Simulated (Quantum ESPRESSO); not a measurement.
# Run report: InP, single-point calculation

- system: InP (Fm-3m, 2 atoms in the cell)
- method: Kohn-Sham DFT of a periodic cell, PBE, SSSP 1.3 efficiency PBE, no spin polarisation (Quantum ESPRESSO 7.5)

The structure derives from a Materials Project entry. The volume is scaled by 1.06.

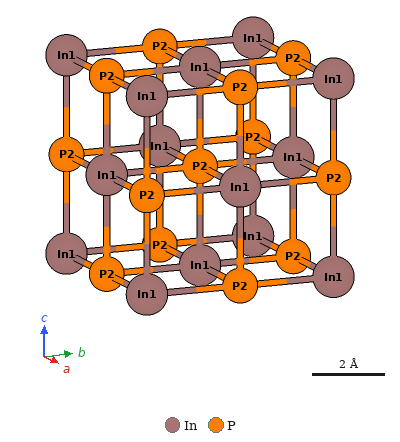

**Figure 1.** The structure (ball-and-stick view of the cell 4 times as large as that of the calculation, set on its symmetry axes, seen slightly off an axis; atoms are numbered from 1 in the order of the input). Near neighbours in the crystal (not all of them lie inside the picture): In has 6 P at 2.82 Å; P has 6 In at 2.82 Å.

## Input file
```
&CONTROL
  calculation = 'scf'
  prefix = 'pwscf'
  outdir = './tmp'
  pseudo_dir = './pseudo'
  tprnfor = .true.
  tstress = .true.
  disk_io = 'nowf'
/
&SYSTEM
  ibrav = 0
  nat = 2
  ntyp = 2
  ecutwfc = 55
  ecutrho = 440
  nbnd = 15
  occupations = 'smearing'
  smearing = 'fd'
  degauss = 0.00367493
/
&ELECTRONS
  conv_thr = 4d-10
  electron_maxstep = 120
  mixing_beta = 0.5
/
ATOMIC_SPECIES
In   114.8180 In.pbe-dn-rrkjus_psl.0.2.2.UPF
P     30.9738 P.pbe-n-rrkjus_psl.1.0.0.UPF
CELL_PARAMETERS angstrom
   0.0000000000    2.8231386496    2.8231386496
   2.8231386496    0.0000000000    2.8231386496
   2.8231386496    2.8231386496    0.0000000000
ATOMIC_POSITIONS crystal
In     0.0000000000    0.0000000000    0.0000000000
P      0.5000000000    0.5000000000    0.5000000000
K_POINTS automatic
8 8 8 0 0 0
```

Launch command:
```bash
OMP_NUM_THREADS=1 pw.x -in pw.in > pw.out
```

## What the program printed
```
This program is part of the open-source Quantum ESPRESSO suite
     for quantum simulation of materials; please cite
         "P. Giannozzi et al., J. Phys.:Condens. Matter 21 395502 (2009);
         "P. Giannozzi et al., J. Phys.:Condens. Matter 29 465901 (2017);
         "P. Giannozzi et al., J. Chem. Phys. 152 154105 (2020);
          URL
     in publications or presentations arising from this work. More details at

     file In.pbe-dn-rrkjus_psl.0.2.2.UPF: wavefunction(s)  5S renormalized
     Message from routine setup:
     using ibrav=0 with symmetry is DISCOURAGED, use correct ibrav instead

     G-vector sticks info
     --------------------
     sticks:   dense  smooth     PW     G-vecs:    dense   smooth      PW
     Sum        1735     859    253                47447    16625    2741

     Using Slab Decomposition

     bravais-lattice index     =            0
     lattice parameter (alat)  =       7.5448  a.u.
     unit-cell volume          =     303.6849 (a.u.)^3
     number of atoms/cell      =            2
     number of atomic types    =            2
     number of electrons       =        18.00
     number of Kohn-Sham states=           15
     kinetic-energy cutoff     =      55.0000  Ry
     charge density cutoff     =     440.0000  Ry
     scf convergence threshold =      4.0E-10
     mixing beta               =       0.5000
     number of iterations used =            8  plain     mixing
     Exchange-correlation= PBE
                           (   1   4   3   4   0   0   0)

     celldm(1)=   7.544771  celldm(2)=   0.000000  celldm(3)=   0.000000
     celldm(4)=   0.000000  celldm(5)=   0.000000  celldm(6)=   0.000000

     crystal axes: (cart. coord. in units of alat)
               a(1) = (   0.000000   0.707107   0.707107 )
               a(2) = (   0.707107   0.000000   0.707107 )
               a(3) = (   0.707107   0.707107   0.000000 )

     reciprocal axes: (cart. coord. in units 2 pi/alat)
               b(1) = ( -0.707107  0.707107  0.707107 )
               b(2) = (  0.707107 -0.707107  0.707107 )
               b(3) = (  0.707107  0.707107 -0.707107 )

     PseudoPot. # 1 for In read from file:
     In.pbe-dn-rrkjus_psl.0.2.2.UPF
     Pseudo is Ultrasoft + core correction, Zval = 13.0
     Generated using "atomic" code by A. Dal Corso  v.5.0.99 svn rev. 10869
     Using radial grid of 1241 points,  6 beta functions with:
                l(1) =   0
                l(2) =   0
                l(3) =   1
                l(4) =   1
                l(5) =   2
                l(6) =   2
     Q(r) pseudized with 0 coefficients

     PseudoPot. # 2 for P  read from file:
     P.pbe-n-rrkjus_psl.1.0.0.UPF
     Pseudo is Ultrasoft + core correction, Zval =  5.0
     Generated using "atomic" code by A. Dal Corso  v.5.1
     Using radial grid of 1147 points,  6 beta functions with:
                l(1) =   0
                l(2) =   0
                l(3) =   1
                l(4) =   1
                l(5) =   2
                l(6) =   2
     Q(r) pseudized with 0 coefficients

     atomic species   valence    mass     pseudopotential
     In               13.00   114.81800     In( 1.00)
     P                 5.00    30.97380     P ( 1.00)

     48 Sym. Ops., with inversion, found

   Cartesian axes

     site n.     atom                  positions (alat units)
         1        In     tau(   1) = (   0.0000000   0.0000000   0.0000000  )
         2        P      tau(   2) = (   0.7071068   0.7071068   0.7071068  )

     number of k points=    29  Fermi-Dirac smearing, width (Ry)=  0.0037
                       cart. coord. in units 2pi/alat
        k(    1) = (   0.0000000   0.0000000   0.0000000), wk =   0.0039062
        k(    2) = (   0.0883883   0.0883883  -0.0883883), wk =   0.0312500
        k(    3) = (   0.1767767   0.1767767  -0.1767767), wk =   0.0312500
        k(    4) = (   0.2651650   0.2651650  -0.2651650), wk =   0.0312500
        k(    5) = (  -0.3535534  -0.3535534   0.3535534), wk =   0.0156250
        k(    6) = (   0.1767767   0.0000000   0.0000000), wk =   0.0234375
        k(    7) = (   0.2651650   0.0883883  -0.0883883), wk =   0.0937500
        k(    8) = (   0.3535534   0.1767767  -0.1767767), wk =   0.0937500
        k(    9) = (  -0.2651650  -0.4419417   0.4419417), wk =   0.0937500
        k(   10) = (  -0.1767767  -0.3535534   0.3535534), wk =   0.0937500
        k(   11) = (  -0.0883883  -0.2651650   0.2651650), wk =   0.0937500
        k(   12) = (   0.0000000  -0.1767767   0.1767767), wk =   0.0468750
        k(   13) = (   0.3535534   0.0000000   0.0000000), wk =   0.0234375
        k(   14) = (   0.4419417   0.0883883  -0.0883883), wk =   0.0937500
        k(   15) = (  -0.1767767  -0.5303301   0.5303301), wk =   0.0937500
        k(   16) = (  -0.0883883  -0.4419417   0.4419417), wk =   0.0937500
        k(   17) = (   0.0000000  -0.3535534   0.3535534), wk =   0.0468750
        k(   18) = (   0.5303301  -0.0000000   0.0000000), wk =   0.0234375
        k(   19) = (  -0.0883883  -0.6187184   0.6187184), wk =   0.0937500
        k(   20) = (   0.0000000  -0.5303301   0.5303301), wk =   0.0468750
        k(   21) = (  -0.7071068   0.0000000   0.0000000), wk =   0.0117188
        k(   22) = (   0.3535534   0.1767767   0.0000000), wk =   0.0937500
        k(   23) = (  -0.2651650  -0.4419417   0.6187184), wk =   0.1875000
        k(   24) = (  -0.1767767  -0.3535534   0.5303301), wk =   0.0937500
        k(   25) = (  -0.1767767  -0.5303301   0.7071068), wk =   0.0937500
        k(   26) = (  -0.0883883  -0.4419417   0.6187184), wk =   0.1875000
        k(   27) = (   0.0000000  -0.3535534   0.5303301), wk =   0.0937500
        k(   28) = (  -0.7071068   0.1767767  -0.0000000), wk =   0.0468750
        k(   29) = (  -0.7071068   0.3535534   0.0000000), wk =   0.0234375

     Dense  grid:    47447 G-vectors     FFT dimensions: (  54,  54,  54)

     Smooth grid:    16625 G-vectors     FFT dimensions: (  36,  36,  36)

     Initial potential from superposition of free atoms

     starting charge      17.9961, renormalised to      18.0000
     Starting wfcs are   13 randomized atomic wfcs +    2 random wfcs

     Self-consistent Calculation

     iteration #  1     ecut=    55.00 Ry     beta= 0.50
     Davidson diagonalization with overlap
     ethr =  1.00E-02,  avg # of iterations =  5.0

     Threshold (ethr) on eigenvalues was too large:
     Diagonalizing with lowered threshold

     Davidson diagonalization with overlap
     ethr =  4.69E-04,  avg # of iterations =  2.6

     total energy              =    -158.85933769 Ry
     estimated scf accuracy    <       0.08132418 Ry

     iteration #  2     ecut=    55.00 Ry     beta= 0.50
     Davidson diagonalization with overlap
     ethr =  4.52E-04,  avg # of iterations =  2.0

     total energy              =    -158.88099780 Ry
     estimated scf accuracy    <       0.00760060 Ry

     iteration #  3     ecut=    55.00 Ry     beta= 0.50
     Davidson diagonalization with overlap
     ethr =  4.22E-05,  avg # of iterations =  4.7

     total energy              =    -158.88319288 Ry
     estimated scf accuracy    <       0.00079273 Ry

     iteration #  4     ecut=    55.00 Ry     beta= 0.50
     Davidson diagonalization with overlap
     ethr =  4.40E-06,  avg # of iterations =  5.2

     total energy              =    -158.88336781 Ry
     estimated scf accuracy    <       0.00000357 Ry

     iteration #  5     ecut=    55.00 Ry     beta= 0.50
     Davidson diagonalization with overlap
     ethr =  1.98E-08,  avg # of iterations =  5.6

     total energy              =    -158.88337916 Ry
     estimated scf accuracy    <       0.00000116 Ry

     iteration #  6     ecut=    55.00 Ry     beta= 0.50
     Davidson diagonalization with overlap
     ethr =  6.44E-09,  avg # of iterations =  2.0

     total energy              =    -158.88337931 Ry
     estimated scf accuracy    <       0.00000021 Ry

     iteration #  7     ecut=    55.00 Ry     beta= 0.50
     Davidson diagonalization with overlap
     ethr =  1.17E-09,  avg # of iterations =  2.1

     total energy              =    -158.88337938 Ry
     estimated scf accuracy    <       0.00000001 Ry

     iteration #  8     ecut=    55.00 Ry     beta= 0.50
     Davidson diagonalization with overlap
     ethr =  6.87E-11,  avg # of iterations =  4.0

     total energy              =    -158.88337938 Ry
     estimated scf accuracy    <          1.1E-09 Ry

     iteration #  9     ecut=    55.00 Ry     beta= 0.50
     Davidson diagonalization with overlap
     ethr =  6.03E-12,  avg # of iterations =  3.3

     End of self-consistent calculation

          k = 0.0000 0.0000 0.0000 (  2085 PWs)   bands (ev):

    -5.9586  -5.9586  -5.9424  -5.9424  -5.9424  -3.3423   8.0264   8.0264
     8.0264   8.3155  15.3171  15.3171  15.3171  16.3660  16.3660

          k = 0.0884 0.0884-0.0884 (  2091 PWs)   bands (ev):

    -5.9646  -5.9646  -5.9425  -5.9340  -5.9340  -3.1614   6.2421   8.0527
     8.0527   9.8261  14.3273  14.7118  14.7118  15.9364  15.9365

          k = 0.1768 0.1768-0.1768 (  2085 PWs)   bands (ev):

    -5.9821  -5.9821  -5.9438  -5.9103  -5.9103  -2.6419   4.3213   8.1457
     8.1457  10.7420  13.1915  13.1915  13.4341  16.5226  16.8668

          k = 0.2652 0.2652-0.2652 (  2081 PWs)   bands (ev):

    -6.0001  -6.0001  -5.9465  -5.8859  -5.8859  -1.9070   2.6802   8.2966
     8.2966  10.7985  12.0818  12.0818  13.0868  17.7272  18.3280

          k =-0.3536-0.3536 0.3536 (  2060 PWs)   bands (ev):

    -6.0076  -6.0076  -5.9479  -5.8757  -5.8757  -1.4521   1.9125   8.3855
     8.3855  10.7088  11.6617  11.6617  12.9917  19.0369  19.4280

          k = 0.1768 0.0000 0.0000 (  2093 PWs)   bands (ev):

    -5.9798  -5.9530  -5.9487  -5.9299  -5.9299  -3.0960   6.3359   7.6856
     7.6856  10.3617  13.4074  14.3493  15.2057  15.2057  17.5534

          k = 0.2652 0.0884-0.0884 (  2075 PWs)   bands (ev):

    -6.0058  -5.9594  -5.9505  -5.9160  -5.9079  -2.6759   4.9373   7.4779
     7.7216  10.7626  12.4513  13.8827  14.6373  15.5188  17.7703

          k = 0.3536 0.1768-0.1768 (  2102 PWs)   bands (ev):

    -6.0275  -5.9776  -5.9459  -5.9012  -5.8831  -1.9850   3.2970   7.5231
     7.6680  10.2827  12.1849  13.4790  14.2588  16.0172  18.9505

          k =-0.2652-0.4419 0.4419 (  2092 PWs)   bands (ev):

    -6.0337  -5.9938  -5.9414  -5.8893  -5.8734  -1.3521   2.1848   7.3031
     7.8267  10.2532  11.9616  12.5377  14.5304  17.3318  19.5759

          k =-0.1768-0.3536 0.3536 (  2098 PWs)   bands (ev):

    -6.0208  -5.9991  -5.9396  -5.8871  -5.8840  -1.5203   2.4362   6.9522
     8.2633  10.7922  11.8636  12.0695  14.5627  17.8410  18.1040

          k =-0.0884-0.2652 0.2652 (  2086 PWs)   bands (ev):

    -5.9955  -5.9917  -5.9407  -5.9072  -5.8975  -2.2453   3.7628   6.8882
     8.5276  11.6501  11.8338  12.3257  14.2461  16.6194  17.3624

          k = 0.0000-0.1768 0.1768 (  2079 PWs)   bands (ev):

    -5.9777  -5.9718  -5.9432  -5.9276  -5.9159  -2.8615   5.2516   7.2932
     8.4089  10.8551  13.2467  13.3829  14.1352  15.7665  17.3674

          k = 0.3536 0.0000 0.0000 (  2085 PWs)   bands (ev):

    -6.0561  -5.9640  -5.9394  -5.8984  -5.8984  -2.3486   5.0587   6.9639
     6.9639   9.2133  13.1804  13.8838  15.7509  15.7509  18.7440

          k = 0.4419 0.0884-0.0884 (  2093 PWs)   bands (ev):

    -6.0954  -5.9648  -5.9443  -5.8857  -5.8770  -1.7350   4.0534   6.5690
     6.7712   8.3993  13.0970  14.6662  15.3712  16.4460  19.6185

          k =-0.1768-0.5303 0.5303 (  2092 PWs)   bands (ev):

    -6.1030  -5.9611  -5.9502  -5.8872  -5.8667  -1.0730   2.9377   5.7568
     6.9496   8.7472  13.4363  14.3412  15.1946  16.8871  20.0220

          k =-0.0884-0.4419 0.4419 (  2092 PWs)   bands (ev):

    -6.0781  -5.9781  -5.9275  -5.9014  -5.8753  -0.9723   2.6659   5.2849
     7.4670   9.4586  13.3476  13.4307  15.5211  17.5656  18.4049

          k = 0.0000-0.3536 0.3536 (  2099 PWs)   bands (ev):

    -6.0345  -5.9892  -5.9260  -5.9031  -5.8937  -1.5803   3.2203   5.6176
     8.1560  10.4723  12.5356  12.9178  14.6188  17.1252  19.2968

          k = 0.5303-0.0000 0.0000 (  2104 PWs)   bands (ev):

    -6.1569  -5.9792  -5.9258  -5.8651  -5.8651  -1.2359   4.1779   6.3441
     6.3441   6.6558  12.4461  16.5740  16.8620  16.8620  19.6210

          k =-0.0884-0.6187 0.6187 (  2095 PWs)   bands (ev):

    -6.1744  -5.9750  -5.9311  -5.8622  -5.8566  -0.7125   3.7521   4.8806
     6.3280   7.3406  12.7018  16.3602  16.6143  17.6161  20.7007

          k = 0.0000-0.5303 0.5303 (  2097 PWs)   bands (ev):

    -6.1415  -5.9526  -5.9512  -5.8796  -5.8627  -0.5823   3.3852   4.1901
     6.7276   8.3514  13.6511  14.9465  16.4402  16.6547  19.3444

          k =-0.7071 0.0000 0.0000 (  2100 PWs)   bands (ev):

    -6.2037  -5.9856  -5.9201  -5.8507  -5.8507  -0.5232   3.6563   5.6745
     6.1093   6.1093  12.1998  17.6320  17.6320  17.9391  20.1902

          k = 0.3536 0.1768 0.0000 (  2078 PWs)   bands (ev):

    -6.0389  -5.9631  -5.9511  -5.8992  -5.8946  -2.1529   4.1527   6.5006
     7.7943  10.0489  12.8935  13.7304  14.1917  16.1868  19.1532

          k =-0.2652-0.4419 0.6187 (  2088 PWs)   bands (ev):

    -6.0621  -5.9762  -5.9398  -5.8965  -5.8782  -1.4391   3.0571   6.0737
     7.2448  10.1697  12.2303  14.0228  14.7173  16.9552  19.3218

          k =-0.1768-0.3536 0.5303 (  2092 PWs)   bands (ev):

    -6.0702  -5.9830  -5.9292  -5.9026  -5.8700  -1.0179   2.4481   6.0890
     6.8389  10.4121  11.7836  14.0634  15.4043  17.7364  18.1429

          k =-0.1768-0.5303 0.7071 (  2085 PWs)   bands (ev):

    -6.1292  -5.9626  -5.9463  -5.8778  -5.8654  -1.1223   3.6433   5.8413
     5.8452   8.6207  13.2368  14.2951  16.3153  17.2259  20.5509

          k =-0.0884-0.4419 0.6187 (  2107 PWs)   bands (ev):

    -6.1278  -5.9597  -5.9427  -5.8952  -5.8579  -0.6650   3.2181   4.8658
     5.7829   9.5519  13.2193  14.2691  15.9206  17.7215  19.3171

          k = 0.0000-0.3536 0.5303 (  2095 PWs)   bands (ev):

    -6.0993  -5.9721  -5.9207  -5.9145  -5.8660  -0.8372   3.0602   4.9166
     6.3322  10.3079  12.3091  14.9299  15.0498  18.1248  18.1834

          k =-0.7071 0.1768-0.0000 (  2110 PWs)   bands (ev):

    -6.1725  -5.9675  -5.9374  -5.8722  -5.8507  -0.5034   3.9246   4.2773
     5.6008   8.2781  13.0400  15.1887  16.9365  18.0171  20.5051

          k =-0.7071 0.3536 0.0000 (  2120 PWs)   bands (ev):

    -6.1349  -5.9609  -5.9215  -5.9215  -5.8507  -0.4819   3.7058   4.6593
     4.6593  10.4318  12.6692  14.9207  14.9207  19.0939  19.0939

     the Fermi energy is     8.3270 ev

!    total energy              =    -158.88337938 Ry
     estimated scf accuracy    <          9.5E-11 Ry
     smearing contrib. (-TS)   =      -0.00095958 Ry
     internal energy E=F+TS    =    -158.88241980 Ry

     The total energy is F=E-TS. E is the sum of the following terms:
     one-electron contribution =     -48.42151572 Ry
     hartree contribution      =      38.12562806 Ry
     xc contribution           =     -51.94768781 Ry
     ewald contribution        =     -96.63884432 Ry

     convergence has been achieved in   9 iterations

     Forces acting on atoms (cartesian axes, Ry/au):

     atom    1 type  1   force =     0.00000000    0.00000000   -0.00000000
     atom    2 type  2   force =    -0.00000000   -0.00000000    0.00000000

     Total force =     0.000000     Total SCF correction =     0.000000

     Computing stress (Cartesian axis) and pressure

          total   stress  (Ry/bohr**3)                   (kbar)     P=      -36.66
  -0.00024921  -0.00000000  -0.00000000          -36.66       -0.00       -0.00
  -0.00000000  -0.00024921  -0.00000000           -0.00      -36.66       -0.00
  -0.00000000  -0.00000000  -0.00024921           -0.00       -0.00      -36.66

=------------------------------------------------------------------------------=
   JOB DONE.
=------------------------------------------------------------------------------=
```

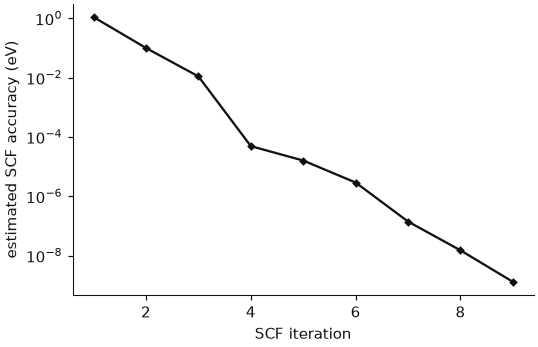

**Figure 2.** Convergence of the self-consistent field: estimated SCF accuracy against the iteration. The field takes 9 iterations in all.

## Key numbers

```tsv
quantity	value
outcome	converged
space group (tolerance 0.01 Å)	Fm-3m (225)
electrons treated	18
free energy	−2161.7185 eV
Fermi energy	8.327 eV
gap on the k-point mesh	none (metallic)
pressure	−3.67 GPa
largest force (length of the vector)	under 0.001 eV/Å
hardware	1 thread of Intel Xeon @ 2.50GHz (Skylake/Cascade Lake), 12 GiB of memory available, shared host
wall time	42 s
peak memory	0.21 GiB
```
